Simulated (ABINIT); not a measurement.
**Phonon calculation of MnS (part 1 of 3)**

The run: phonon calculation of MnS (F-43m, 2 atoms in the cell). Method and program: Kohn-Sham DFT of a periodic cell, PBEsol, PseudoDojo NC SR PBEsol v0.4.1 standard, spin-polarised (ABINIT 10.8.3).

The structure derives from a Materials Project entry.

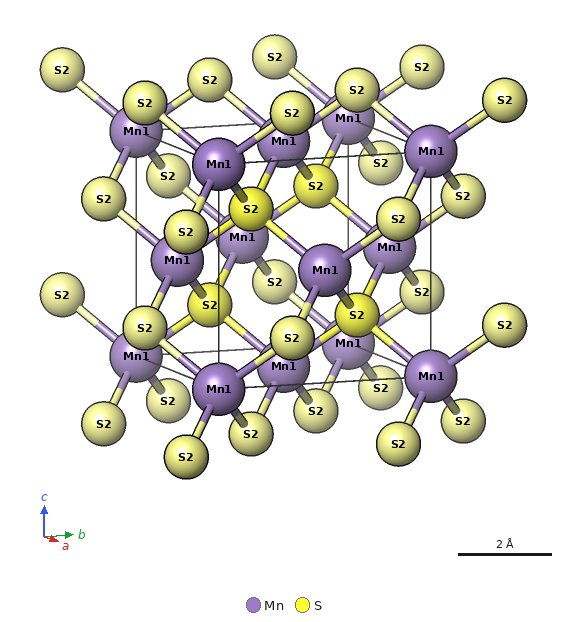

**Figure 1.** The structure (ball-and-stick view of the cell 4 times as large as that of the calculation, set on its symmetry axes, seen slightly off an axis; neighbours outside the cell are drawn fainter; atoms are numbered from 1 in the order of the input).

**The input**
```
ndtset 2

pp_dirpath "./"
pseudos "Mn.upf, S.upf"

acell 3*1.0 Angstrom
rprim
     0.0000000000     2.4734634191     2.4734634191
     2.4734634191     0.0000000000     2.4734634191
     2.4734634191     2.4734634191     0.0000000000
ntypat 2
znucl 25 16
natom 2
typat 1 2
xred
            0.0            0.0            0.0
            3/4            3/4            3/4

ecut 42.0

ngkpt 4 4 4
nshiftk 4
shiftk
     0.5000000000     0.5000000000     0.5000000000
     0.5000000000     0.0000000000     0.0000000000
     0.0000000000     0.5000000000     0.0000000000
     0.0000000000     0.0000000000     0.5000000000

ixc -116133

nband 20
occopt 3
tsmear 0.05 eV

nsppol 2
spinat
     0.0000000000     0.0000000000     4.0000000000
     0.0000000000     0.0000000000     0.0000000000

nstep 80

prteig 0
prtebands 0
prtwf 0
prtden 0
prtpot 0

kptopt1 1
tolvrs1 1.0e-15
prtwf1 1
tolwfr1 1.0e-14
nbdbuf1 4
nline1 6

rfphon2 1
rfatpol2 1 2
rfdir2 1 1 1
getwfk2 1
kptopt2 2
nqpt2 1
qpt2 0.0 0.0 0.0
tolvrs2 1.0e-8
```

**File mrgddb.in**
```
merged_DDB
MnS
2
runo_DS1_DDB
runo_DS2_DDB
```

**File anaddb.abi**
```
ddb_filepath "merged_DDB"
output_file "anaddb.abo"
outdata_prefix "ana"
asr 2
chneut 0
dipdip 0
dieflag 0
enunit 0
eivec 1
nph1l 1
qph1l 0.0 0.0 0.0 1.0
```

Launched with:
```bash
mpirun --bind-to none -np 4 abinit run.abi > log 2>&1
mrgddb < mrgddb.in > mrgddb.log 2>&1
anaddb anaddb.abi > anaddb.log 2>&1
```

**What the program printed**
```
.Version 10.8.3 of ABINIT
 DATASET    1 : space group F-4 3 m (#216); Bravais cF (face-center cubic)
================================================================================
 Values of the parameters that define the memory need for DATASET  1.
     intxc =       0    ionmov =       0      iscf =       7    lmnmax =       6
     lnmax =       6     mgfft =      40  mpssoang =       3    mqgrid =    3001
     natom =       2  nloc_mem =       1    nspden =       2   nspinor =       1
    nsppol =       2      nsym =      24    n1xccc =    2501    ntypat =       2
    occopt =       3   xclevel =       2
       mpw =        2691          nfft =       64000          nkpt =          10
================================================================================
================================================================================

 DATASET    2 : space group F-4 3 m (#216); Bravais cF (face-center cubic)
================================================================================
 Values of the parameters that define the memory need for DATASET  2 (RF).
     intxc =       0      iscf =       7    lmnmax =       6     lnmax =       6
     mgfft =      40  mpssoang =       3    mqgrid =    3001     natom =       2
  nloc_mem =       1    nspden =       2   nspinor =       1    nsppol =       2
      nsym =      24    n1xccc =    2501    ntypat =       2    occopt =       3
   xclevel =       2
      nfft =       64000          nkpt =         128
================================================================================
================================================================================

--------------------------------------------------------------------------------
------------- Echo of variables that govern the present computation ------------
--------------------------------------------------------------------------------
 -outvars: echo values of preprocessed input variables --------
            acell      1.8897261259E+00  1.8897261259E+00  1.8897261259E+00 Bohr
              amu      5.49380500E+01  3.20660000E+01
             ecut      4.20000000E+01 Hartree
           getwfk1          0
           getwfk2          1
              ixc     -116133
           jdtset        1    2
                       outvar_i_n : Printing only first  50 k-points.
           kptopt1          1
           kptopt2          2
         kptrlatt        4   -4    4     -4    4    4     -4   -4    4
          kptrlen      3.73933476E+01
            natom           2
            nband1         20
            nband2         20
           nbdbuf1          4
           nbdbuf2          2
           ndtset           2
            ngfft          40      40      40
             nkpt1         10
             nkpt2        128
            nline1          6
            nline2          4
             nqpt1          0
             nqpt2          1
           nspden           2
           nsppol           2
            nstep          80
             nsym          24
           ntypat           2
                       prtocc : prtvol=0, do not print more k-points.
                       1.000000  1.000000  1.000000  1.000000  1.000000  1.000000
                       1.000000  1.000000  1.000000  1.000000  1.000000  0.000000
                       0.000000  0.000000  0.000000  0.000000  0.000000  0.000000
                       0.000000  0.000000
                       1.000000  1.000000  1.000000  1.000000  1.000000  1.000000
                       1.000000  1.000000  1.000000  1.000000  1.000000  0.000000
                       0.000000  0.000000  0.000000  0.000000  0.000000  0.000000
                       0.000000  0.000000
                       1.000000  1.000000  1.000000  1.000000  1.000000  1.000000
                       1.000000  1.000000  1.000000  1.000000  1.000000  0.000000
                       0.000000  0.000000  0.000000  0.000000  0.000000  0.000000
                       0.000000  0.000000
                       1.000000  1.000000  1.000000  1.000000  1.000000  1.000000
                       1.000000  1.000000  1.000000  1.000000  1.000000  0.000000
                       0.000000  0.000000  0.000000  0.000000  0.000000  0.000000
                       0.000000  0.000000
                       1.000000  1.000000  1.000000  1.000000  1.000000  1.000000
                       1.000000  1.000000  1.000000  1.000000  1.000000  0.000000
                       0.000000  0.000000  0.000000  0.000000  0.000000  0.000000
                       0.000000  0.000000
                       1.000000  1.000000  1.000000  1.000000  1.000000  1.000000
                       1.000000  1.000000  1.000000  1.000000  1.000000  0.000000
                       0.000000  0.000000  0.000000  0.000000  0.000000  0.000000
                       0.000000  0.000000
                       1.000000  1.000000  1.000000  1.000000  1.000000  1.000000
                       1.000000  1.000000  1.000000  1.000000  1.000000  0.000000
                       0.000000  0.000000  0.000000  0.000000  0.000000  0.000000
                       0.000000  0.000000
                       1.000000  1.000000  1.000000  1.000000  1.000000  1.000000
                       1.000000  1.000000  1.000000  1.000000  1.000000  0.000000
                       0.000000  0.000000  0.000000  0.000000  0.000000  0.000000
                       0.000000  0.000000
                       1.000000  1.000000  1.000000  1.000000  1.000000  1.000000
                       1.000000  1.000000  1.000000  1.000000  1.000000  0.000000
                       0.000000  0.000000  0.000000  0.000000  0.000000  0.000000
                       0.000000  0.000000
                       1.000000  1.000000  1.000000  1.000000  1.000000  1.000000
                       1.000000  1.000000  1.000000  1.000000  1.000000  0.000000
                       0.000000  0.000000  0.000000  0.000000  0.000000  0.000000
                       0.000000  0.000000
                       1.000000  1.000000  1.000000  1.000000  1.000000  1.000000
                       1.000000  1.000000  1.000000  1.000000  1.000000  0.000000
                       0.000000  0.000000  0.000000  0.000000  0.000000  0.000000
                       0.000000  0.000000
                       1.000000  1.000000  1.000000  1.000000  1.000000  1.000000
                       1.000000  1.000000  1.000000  1.000000  1.000000  0.000000
                       0.000000  0.000000  0.000000  0.000000  0.000000  0.000000
                       0.000000  0.000000
                       1.000000  1.000000  1.000000  1.000000  1.000000  1.000000
                       1.000000  1.000000  1.000000  1.000000  1.000000  0.000000
                       0.000000  0.000000  0.000000  0.000000  0.000000  0.000000
                       0.000000  0.000000
                       1.000000  1.000000  1.000000  1.000000  1.000000  1.000000
                       1.000000  1.000000  1.000000  1.000000  1.000000  0.000000
                       0.000000  0.000000  0.000000  0.000000  0.000000  0.000000
                       0.000000  0.000000
                       1.000000  1.000000  1.000000  1.000000  1.000000  1.000000
                       1.000000  1.000000  1.000000  1.000000  1.000000  0.000000
                       0.000000  0.000000  0.000000  0.000000  0.000000  0.000000
                       0.000000  0.000000
                       1.000000  1.000000  1.000000  1.000000  1.000000  1.000000
                       1.000000  1.000000  1.000000  1.000000  1.000000  0.000000
                       0.000000  0.000000  0.000000  0.000000  0.000000  0.000000
                       0.000000  0.000000
                       1.000000  1.000000  1.000000  1.000000  1.000000  1.000000
                       1.000000  1.000000  1.000000  1.000000  1.000000  0.000000
                       0.000000  0.000000  0.000000  0.000000  0.000000  0.000000
                       0.000000  0.000000
                       1.000000  1.000000  1.000000  1.000000  1.000000  1.000000
                       1.000000  1.000000  1.000000  1.000000  1.000000  0.000000
                       0.000000  0.000000  0.000000  0.000000  0.000000  0.000000
                       0.000000  0.000000
                       1.000000  1.000000  1.000000  1.000000  1.000000  1.000000
                       1.000000  1.000000  1.000000  1.000000  1.000000  0.000000
                       0.000000  0.000000  0.000000  0.000000  0.000000  0.000000
                       0.000000  0.000000
                       1.000000  1.000000  1.000000  1.000000  1.000000  1.000000
                       1.000000  1.000000  1.000000  1.000000  1.000000  0.000000
                       0.000000  0.000000  0.000000  0.000000  0.000000  0.000000
                       0.000000  0.000000
                       1.000000  1.000000  1.000000  1.000000  1.000000  1.000000
                       1.000000  1.000000  1.000000  1.000000  1.000000  0.000000
                       0.000000  0.000000  0.000000  0.000000  0.000000  0.000000
                       0.000000  0.000000
                       1.000000  1.000000  1.000000  1.000000  1.000000  1.000000
                       1.000000  1.000000  1.000000  1.000000  1.000000  0.000000
                       0.000000  0.000000  0.000000  0.000000  0.000000  0.000000
                       0.000000  0.000000
                       1.000000  1.000000  1.000000  1.000000  1.000000  1.000000
                       1.000000  1.000000  1.000000  1.000000  1.000000  0.000000
                       0.000000  0.000000  0.000000  0.000000  0.000000  0.000000
                       0.000000  0.000000
                       1.000000  1.000000  1.000000  1.000000  1.000000  1.000000
                       1.000000  1.000000  1.000000  1.000000  1.000000  0.000000
                       0.000000  0.000000  0.000000  0.000000  0.000000  0.000000
                       0.000000  0.000000
                       1.000000  1.000000  1.000000  1.000000  1.000000  1.000000
                       1.000000  1.000000  1.000000  1.000000  1.000000  0.000000
                       0.000000  0.000000  0.000000  0.000000  0.000000  0.000000
                       0.000000  0.000000
                       1.000000  1.000000  1.000000  1.000000  1.000000  1.000000
                       1.000000  1.000000  1.000000  1.000000  1.000000  0.000000
                       0.000000  0.000000  0.000000  0.000000  0.000000  0.000000
                       0.000000  0.000000
                       1.000000  1.000000  1.000000  1.000000  1.000000  1.000000
                       1.000000  1.000000  1.000000  1.000000  1.000000  0.000000
                       0.000000  0.000000  0.000000  0.000000  0.000000  0.000000
                       0.000000  0.000000
                       1.000000  1.000000  1.000000  1.000000  1.000000  1.000000
                       1.000000  1.000000  1.000000  1.000000  1.000000  0.000000
                       0.000000  0.000000  0.000000  0.000000  0.000000  0.000000
                       0.000000  0.000000
                       1.000000  1.000000  1.000000  1.000000  1.000000  1.000000
                       1.000000  1.000000  1.000000  1.000000  1.000000  0.000000
                       0.000000  0.000000  0.000000  0.000000  0.000000  0.000000
                       0.000000  0.000000
                       1.000000  1.000000  1.000000  1.000000  1.000000  1.000000
                       1.000000  1.000000  1.000000  1.000000  1.000000  0.000000
                       0.000000  0.000000  0.000000  0.000000  0.000000  0.000000
                       0.000000  0.000000
                       1.000000  1.000000  1.000000  1.000000  1.000000  1.000000
                       1.000000  1.000000  1.000000  1.000000  1.000000  0.000000
                       0.000000  0.000000  0.000000  0.000000  0.000000  0.000000
                       0.000000  0.000000
                       1.000000  1.000000  1.000000  1.000000  1.000000  1.000000
                       1.000000  1.000000  1.000000  1.000000  1.000000  0.000000
                       0.000000  0.000000  0.000000  0.000000  0.000000  0.000000
                       0.000000  0.000000
                       1.000000  1.000000  1.000000  1.000000  1.000000  1.000000
                       1.000000  1.000000  1.000000  1.000000  1.000000  0.000000
                       0.000000  0.000000  0.000000  0.000000  0.000000  0.000000
                       0.000000  0.000000
                       1.000000  1.000000  1.000000  1.000000  1.000000  1.000000
                       1.000000  1.000000  1.000000  1.000000  1.000000  0.000000
                       0.000000  0.000000  0.000000  0.000000  0.000000  0.000000
                       0.000000  0.000000
                       1.000000  1.000000  1.000000  1.000000  1.000000  1.000000
                       1.000000  1.000000  1.000000  1.000000  1.000000  0.000000
                       0.000000  0.000000  0.000000  0.000000  0.000000  0.000000
                       0.000000  0.000000
                       1.000000  1.000000  1.000000  1.000000  1.000000  1.000000
                       1.000000  1.000000  1.000000  1.000000  1.000000  0.000000
                       0.000000  0.000000  0.000000  0.000000  0.000000  0.000000
                       0.000000  0.000000
                       1.000000  1.000000  1.000000  1.000000  1.000000  1.000000
                       1.000000  1.000000  1.000000  1.000000  1.000000  0.000000
                       0.000000  0.000000  0.000000  0.000000  0.000000  0.000000
                       0.000000  0.000000
                       1.000000  1.000000  1.000000  1.000000  1.000000  1.000000
                       1.000000  1.000000  1.000000  1.000000  1.000000  0.000000
                       0.000000  0.000000  0.000000  0.000000  0.000000  0.000000
                       0.000000  0.000000
                       1.000000  1.000000  1.000000  1.000000  1.000000  1.000000
                       1.000000  1.000000  1.000000  1.000000  1.000000  0.000000
                       0.000000  0.000000  0.000000  0.000000  0.000000  0.000000
                       0.000000  0.000000
                       1.000000  1.000000  1.000000  1.000000  1.000000  1.000000
                       1.000000  1.000000  1.000000  1.000000  1.000000  0.000000
                       0.000000  0.000000  0.000000  0.000000  0.000000  0.000000
                       0.000000  0.000000
                       1.000000  1.000000  1.000000  1.000000  1.000000  1.000000
                       1.000000  1.000000  1.000000  1.000000  1.000000  0.000000
                       0.000000  0.000000  0.000000  0.000000  0.000000  0.000000
                       0.000000  0.000000
                       1.000000  1.000000  1.000000  1.000000  1.000000  1.000000
                       1.000000  1.000000  1.000000  1.000000  1.000000  0.000000
                       0.000000  0.000000  0.000000  0.000000  0.000000  0.000000
                       0.000000  0.000000
                       1.000000  1.000000  1.000000  1.000000  1.000000  1.000000
                       1.000000  1.000000  1.000000  1.000000  1.000000  0.000000
```

The PBEsol phonon run behind this took 3.6 min (wall time) on 4 MPI ranks of Arm Neoverse V2. The host was shared with other jobs.
